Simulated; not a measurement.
**Field-gradient calculation, with input and output: TiRu**

The run: field-gradient calculation of TiRu (P4/mmm, 2 atoms in the cell). Method and program: DFT, PBEsol, PAW with the program's default frozen-core files, scalar-relativistic, no spin polarisation.

The structure derives from an entry of the Crystallography Open Database. It belongs to a series of runs on one base structure; here: equal xx and yy strain of +1 %, PAW files. Figures and captions count atoms from 1; the log counts them from 0 in places.

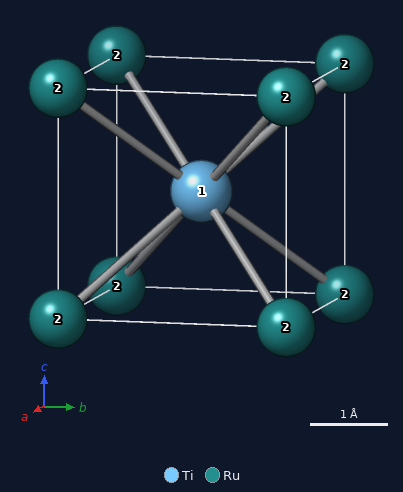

The structure (ball-and-stick view of the cell of the calculation, seen slightly off an axis; atoms are numbered from 1 in the order of the input). Near neighbours in the crystal (not all of them lie inside the picture): Ti has 8 Ru at 2.67 Å; Ru has 8 Ti at 2.67 Å.

Results in brief:

- outcome: converged
- space group (tolerance 0.01 Å): P4/mmm (123)
- electrons treated: 28
- free energy: −8291.8808 eV
- Fermi energy: 18.720 eV
- pressure: −8.66 GPa
- field gradient V_zz (10²¹ V/m²): Ti −0.0257, Ru −1.11
- largest force (length of the vector): under 0.001 eV/Å
- hardware: 1 thread of Arm Neoverse V2, 24 GiB of memory available, shared host
- wall time: 8.6 s
- peak memory: 0.43 GiB

Remarks:

The program warns: the field gradients leave out spin–orbit coupling. The cell is under a tension of 8.7 GPa at this level, so it is not at its volume of zero pressure.

The input:
```yaml
crystal:
  lattice:
    - [3.09767, 0.0, 0.0]
    - [0.0, 3.09767, 0.0]
    - [0.0, 0.0, 3.067]
  atoms:
    - { symbol: Ti, position: [0.5, 0.5, 0.5] }
    - { symbol: Ru, position: [0.0, 0.0, 0.0] }
kpoints:
  mp_grid: { grid: [12, 12, 12] }
scf:
  occupations: { method: fermi_dirac, width: 0.05 }
hamiltonian:
  xc: pbesol
  pseudopotentials: { kind: paw }
output:
  forces: true
  stress: true
  eigenvalues: true
  efg: { contact_densities: true }
  write_density: true
  write_potential: true
  elf: true
  volumetric_format: npy
```

Launch command:
```bash
dft run input.yaml --threads 1 --pin off --max-ram 3072MiB --backend cpu --events-out ev --progress --plain --runs-dir out
```

Output:
```
Ru: output.efg is read without spin–orbit coupling, which moves field gradients at and beside such atoms by some per cent and up to a factor of two; PAW files take it under magnetization.noncollinear and magnetization.spin_orbit
Engine: dft, aarch64-unknown-linux-gnu
Pseudopotentials: kind: paw
Pseudopotential: Ti, paw, valence charge 12, recommended cutoff 420 eV (normal), Ti.paw
Pseudopotential: Ru, paw, valence charge 16, recommended cutoff 420 eV (normal), Ru.paw
Functional definition: PBEsol
  exchange = pbesol_x
  correlation = pbesol_c
Crystal: 2 atoms, lattice volume = 29.430 Å³
Basis set: ecut = 420 eV, 587 PW (Γ), exchange–correlation on 48×48×48 points (8 copies of the dense FFT grid, shifted against one another)
Bands: 18, of which v1, the nominal top of the filled ones, is band 14 counted from 1 (13 counted from 0)
Symmetry: 16 space group operations
Space group: P4/mmm (ITA 123), of the structure as read, at distance tolerance 3.1e-5 Å
k-points: 196 of 1728
Non-local potential: Ti, projectors of the file, l = 0: 3, l = 1: 2, l = 2: 3, l = 3: 1
Non-local potential: Ru, projectors of the file, l = 0: 3, l = 1: 2, l = 2: 2, l = 3: 1
PAW form: soft (Blöchl's): semilocal exchange-correlation on the pseudo side does not see the compensation charge
PAW frozen core: Ti, regenerated for the run's functional, and the local potential with it (the file was generated under x = pbe(κ = 0.804, μ = 0.2195149727645171), c = pbe(β = 0.06672455060314922))
PAW frozen core: Ru, regenerated for the run's functional, and the local potential with it (the file was generated under x = pbe(κ = 0.804, μ = 0.2195149727645171), c = pbe(β = 0.06672455060314922))
PAW one-centre angular grid: Ti, 590 points (default); XC on 64 Gauss nodes
PAW one-centre angular grid: Ru, 590 points (default); XC on 64 Gauss nodes
Initial density: superposition of atomic densities (neutral atoms: chi_scale 0, normalization atom), corrected by the library's trained network
Initial wavefunctions: pseudopotential atomic-orbital guess
Functional: x = pbesol(κ = 0.804, μ = 0.12345679012345678), c = pbesol(β = 0.046)
SCF iter   1: F=—  HF=-8291.886649 eV  |F-HF|=—  |Δ(HF+E_count)|=         —  Δρ=9.42e-3  dr2=3.35e-2  ethr=1.77e-3  ⟨swp⟩=4.7  Hψ=14246  notcnv=0
preconditioner: auto → none  [metal: Δε(μ)=0.057 eV  Ē_g=4.353 eV  σ=0.050 eV  W_gap=0.27  n_scr=6 (ndim 8)  ℏωp=23.7 eV  f_vac=0.000  D(μ)=0.43/eV (n_scr^D=0)  sad-step TF]
SCF iter   2: F=—  HF=-8291.882404 eV  |F-HF|=—  |Δ(HF+E_count)|=   4.25e-3  Δρ=5.18e-3  dr2=1.26e-2  ethr=1.19e-4  ⟨swp⟩=2.0  Hψ=6336  notcnv=0
SCF iter   3: F=—  HF=-8291.880812 eV  |F-HF|=—  |Δ(HF+E_count)|=   1.59e-3  Δρ=8.67e-4  dr2=3.71e-4  ethr=4.48e-5  ⟨swp⟩=2.0  Hψ=3903  notcnv=0
SCF iter   4: F=—  HF=-8291.880790 eV  |F-HF|=—  |Δ(HF+E_count)|=   2.22e-5  Δρ=1.08e-4  dr2=2.50e-6  ethr=1.32e-6  ⟨swp⟩=2.0  Hψ=5225  notcnv=0
SCF iter   5: F=—  HF=-8291.880802 eV  |F-HF|=—  |Δ(HF+E_count)|=   1.17e-5  Δρ=9.96e-6  dr2=3.13e-8  ethr=8.95e-9  ⟨swp⟩=2.0  Hψ=6265  notcnv=0
SCF iter   6: F=-8291.880802 eV  HF=-8291.880802 eV  |F-HF|=1.11e-9  |Δ(HF+E_count)|=   2.62e-9  Δρ=2.14e-6  dr2=1.45e-9  ethr=1.12e-10  ⟨swp⟩=5.0  Hψ=18379  notcnv=0
the search or the solves at the SCF's close seem to have found levels that the self-consistency loop had missed (the run counts 1). By its estimate they hold under 1e-12 electrons; where the run keeps them, the occupations were computed again with them
SCF 1 converged in 6 iterations: F = -8291.880802 eV  dr2 = 1.45e-9
  greatest PAW one-centre occupation: 0.999 electrons in one spin orbital (limit 2), on the Ti atom at site 0 (counted from 0), in its partial waves of l = 0
SCF converged after 6 iterations
Free energy (F): -8291.880802 eV
Harris-Foulkes:  -8291.880802 eV  (|F-HF|=1.11e-9)
Internal energy: -8291.876896 eV  (E = F + TS)
E sigma→0 (E₀):  -8291.878849 eV
Entropy (-TS):   -0.003905 eV (-1.953 meV/atom)
Fermi energy:    18.720112 eV
--- Per-component energies (eV) ---
  E_band       = -224.041869
  E_kinetic    = 787.128642
  E_local      = -2107.267121  (includes V_loc(G=0)·N_el)
  E_nonlocal   = 352.445601
  E_hartree    = 748.509857
  E_xc         = -287.005491
  E_vxc        = -361.280872  (∫ρ·V_xc dr)
  E_paw        = -4421.346708  (= ΣΔE_a)
  E_vpaw       = -392.088002  (= ΣTr[D̂ρ^β])
  E_aug_tail   = -0.000076  (compensation charges beyond the density's cutoff)
  E_ewald      = -3364.734281
  E_core_change = 0.392680  (= ΣΔE_core)
  E_smearing   = -0.003905  (= −TS)
  E_closure    = 0.000000  (closes the sum)
  Σ components = -8291.880802   (vs F -8291.880802, Δ=0.00e0)
--- Forces (eV/Å), atoms counted from 1 ---
  atom   1  Ti     0.00000000     0.00000000     0.00000000
  atom   2  Ru    -0.00000000    -0.00000000     0.00000000
  max |Σ_I F_I| component: 2.88e-29 eV/Å
--- Stress (GPa, compression-positive) ---
       -9.645256       0.000000       0.000000
        0.000000      -9.645256       0.000000
        0.000000       0.000000      -6.684034
  P = ⅓ Tr σ = -8.6582 GPa (-86.582 kbar)
--- PAW observables at the nuclei: V_zz in 10²¹ V/m², potentials from the cell's mean, atoms counted from 1 ---
  atom   1  Ti V_zz =    -0.025680   η = 0.0000   by run symmetry: allowed
            electrostatic potential = -2537.056849 V   contact ρ = 56646.187647 e/Å³
  atom   2  Ru V_zz =    -1.105359   η = 0.0000   by run symmetry: allowed
            electrostatic potential = -6799.889517 V   contact ρ = 718380.898226 e/Å³
--- Band table (eV; the first three rows and the last of 196) ---
  k-point 0: bands = ["-53.8709", "-38.2151", "-23.8467", "-23.8467", "-23.8259", "-14.4553", "-14.4553", "-14.4467", "11.5417", "13.8717", "13.8944", "17.2000", "17.2881", "17.2881", "20.1388", "20.2392", "21.8775", "21.8775"]
  k-point 1: bands = ["-53.8701", "-38.2139", "-23.8454", "-23.8454", "-23.8352", "-14.4637", "-14.4554", "-14.4554", "11.6854", "13.9403", "13.9995", "17.2472", "17.2614", "17.2614", "20.1118", "20.1897", "21.6213", "21.6213"]
  k-point 2: bands = ["-53.8680", "-38.2107", "-23.8605", "-23.8417", "-23.8417", "-14.5099", "-14.4556", "-14.4556", "12.1002", "14.1413", "14.2942", "17.1925", "17.1925", "17.3837", "19.7521", "20.3298", "21.0306", "21.0306"]
  k-point 195: bands = ["-53.8403", "-38.1553", "-23.9488", "-23.9488", "-23.9448", "-14.6541", "-14.6411", "-14.6411", "15.3144", "15.3144", "15.3514", "17.2803", "17.2803", "17.3357", "19.2106", "19.2823", "21.5333", "21.5776"]
```

File rho_z.tsv:
```
# z_ang	rho[e/angstrom^3]
# format = dft-planar-average/11
# lattice	3.097670000	0.000000000	0.000000000
# lattice	0.000000000	3.097670000	0.000000000
# lattice	0.000000000	0.000000000	3.067000000
# sites	2
# site	22	1.548835000	1.548835000	1.533500000
# site	44	0.000000000	0.000000000	0.000000000
0.000000	1.495834e0
0.127792	1.456357e0
0.255583	1.326769e0
0.383375	1.107318e0
0.511167	8.490543e-1
0.638958	6.275396e-1
0.766750	5.032730e-1
0.894542	5.093022e-1
1.022333	6.371880e-1
1.150125	8.363304e-1
1.277917	1.034943e0
1.405708	1.171695e0
1.533500	1.218794e0
1.661292	1.171695e0
1.789083	1.034943e0
1.916875	8.363304e-1
2.044667	6.371880e-1
2.172458	5.093022e-1
2.300250	5.032730e-1
2.428042	6.275396e-1
2.555833	8.490543e-1
2.683625	1.107318e0
2.811417	1.326769e0
2.939208	1.456357e0
```

File v_z.tsv:
```
# z_ang	v_es[eV]	v_tot[eV]
# format = dft-planar-average/11
# xc	pbesol
# density_cutoff_ev	1680
# datasets	Ti=:simpson_from_first_knot:soft:shift=-797321	Ru=:simpson_from_first_knot:soft:shift=-789949
# lattice	3.097670000	0.000000000	0.000000000
# lattice	0.000000000	3.097670000	0.000000000
# lattice	0.000000000	0.000000000	3.067000000
# sites	2
# site	22	1.548835000	1.548835000	1.533500000
# site	44	0.000000000	0.000000000	0.000000000
0.000000	4.106138e-1	-1.370998e1
0.127792	1.026581e0	-1.302963e1
0.255583	2.731214e0	-1.112560e1
0.383375	5.156709e0	-8.335045e0
0.511167	7.821271e0	-5.155207e0
0.638958	1.006006e1	-2.405427e0
0.766750	1.134897e1	-7.770995e-1
0.894542	1.158421e1	-4.254132e-1
1.022333	1.105184e1	-1.037841e0
1.150125	1.029390e1	-1.975972e0
1.277917	9.635902e0	-2.795878e0
1.405708	9.198558e0	-3.325379e0
1.533500	9.045611e0	-3.505897e0
1.661292	9.198558e0	-3.325379e0
1.789083	9.635902e0	-2.795878e0
1.916875	1.029390e1	-1.975972e0
2.044667	1.105184e1	-1.037841e0
2.172458	1.158421e1	-4.254132e-1
2.300250	1.134897e1	-7.770995e-1
2.428042	1.006006e1	-2.405427e0
2.555833	7.821271e0	-5.155207e0
2.683625	5.156709e0	-8.335045e0
2.811417	2.731214e0	-1.112560e1
2.939208	1.026581e0	-1.302963e1
```

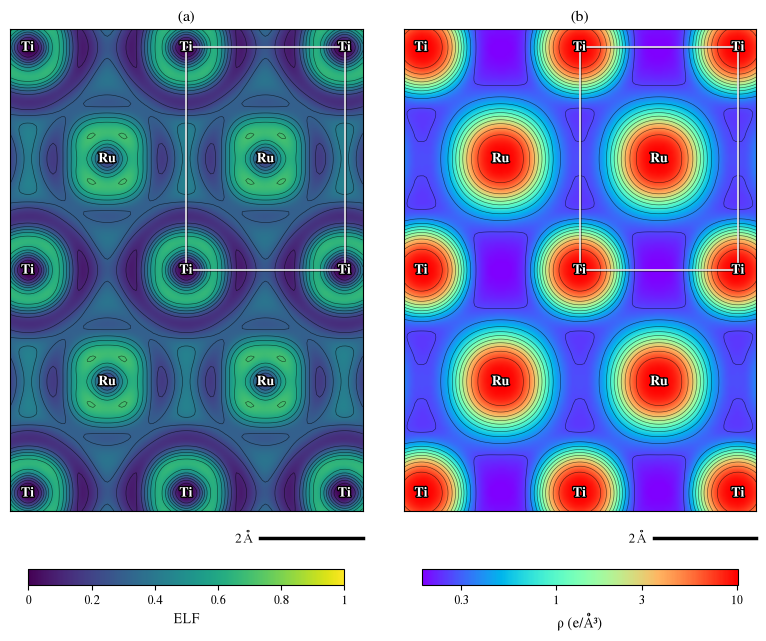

(a) electron localisation function; (b) valence charge density (pseudo) on the (101) plane of the conventional cell. Ti–Ru (2.67 Å): ρ at the midpoint is about 0.33 e/Å³; the ELF is about 0.30 at the midpoint; no shared electron pair. Away from the nuclei the density in this plane falls to 0.18 e/Å³ at its lowest. The strong features right at Ti and Ru lie inside the PAW spheres (semicore, d or f shells) and say nothing about bonding. The fields are those of the smooth PAW valence density.
